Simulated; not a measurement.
```yaml
crystal:
  lattice:
    - [0.00000, 0.00000, 6.37971]
    - [-11.57642, 0.00000, 0.00000]
    - [0.00000, -7.70278, 0.00000]
  atoms:
    - { symbol: Tl, position: [0.49976, 0.70557, 0.75000] }
    - { symbol: Tl, position: [0.00024, 0.20557, 0.75000] }
    - { symbol: Tl, position: [0.50024, 0.29443, 0.25000] }
    - { symbol: Tl, position: [0.99976, 0.79443, 0.25000] }
    - { symbol: Br, position: [0.49992, 0.48932, 0.75000] }
    - { symbol: Br, position: [0.00008, 0.98932, 0.75000] }
    - { symbol: Br, position: [0.50008, 0.51068, 0.25000] }
    - { symbol: Br, position: [0.99992, 0.01068, 0.25000] }
    - { symbol: Br, position: [0.50019, 0.83752, 0.48173] }
    - { symbol: Br, position: [0.99981, 0.33752, 0.01827] }
    - { symbol: Br, position: [0.49981, 0.16248, 0.98173] }
    - { symbol: Br, position: [0.00019, 0.66248, 0.51827] }
    - { symbol: Br, position: [0.49981, 0.16248, 0.51827] }
    - { symbol: Br, position: [0.00019, 0.66248, 0.98173] }
    - { symbol: Br, position: [0.50019, 0.83752, 0.01827] }
    - { symbol: Br, position: [0.99981, 0.33752, 0.48173] }
```

Space group Cmcm; a cell that goes back to a database of computed crystals (as listed there, or changed since), not necessarily the ambient phase; started from the database_62 prototype, which need not be the ambient phase.

These are results of DFT r2SCAN, scalar-relativistic, plane waves, PAW, not measurements.

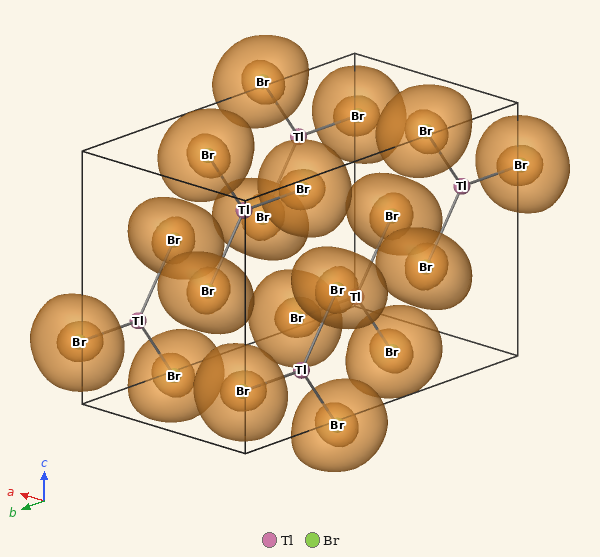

TlBr$_{3}$. Isosurface of the electron localisation function at 0.7 (orange), seen at an oblique angle. Core shells and regions of very low density are left out. Sticks mark near contacts.

Core electrons are frozen (PAW), and the valence fields are smoothed inside the atomic spheres.

> Identify the bonds, lone pairs and shells in this picture.

The surface consists of twelve regions wrapped around Br (the valence shell of each), counted in one cell of 16 atoms. Regions shared between cells count once. Profiles from the grid: Tl–Br (2.50 Å): the ELF is about 0.40 at the midpoint. Tl–Br (2.57 Å): the ELF is about 0.40 at the midpoint.

> Does the calculation give a band gap?

It is gapped, with a Kohn–Sham gap of 1.3 eV on the k-point mesh (the band edges may lie off the mesh, which would make the gap smaller).

Timing: the r2SCAN cell relaxation behind this (16 atoms in its input) took 53 s on 4 threads of Intel Xeon 6975P-C (Granite Rapids), with a peak memory of 3.2 GiB. Command: `dft run input.yaml --threads 4 --pin off --max-ram 10240MiB --backend cpu --events-out ev --progress --plain --runs-dir out`. The host was shared, and the program was a development build.
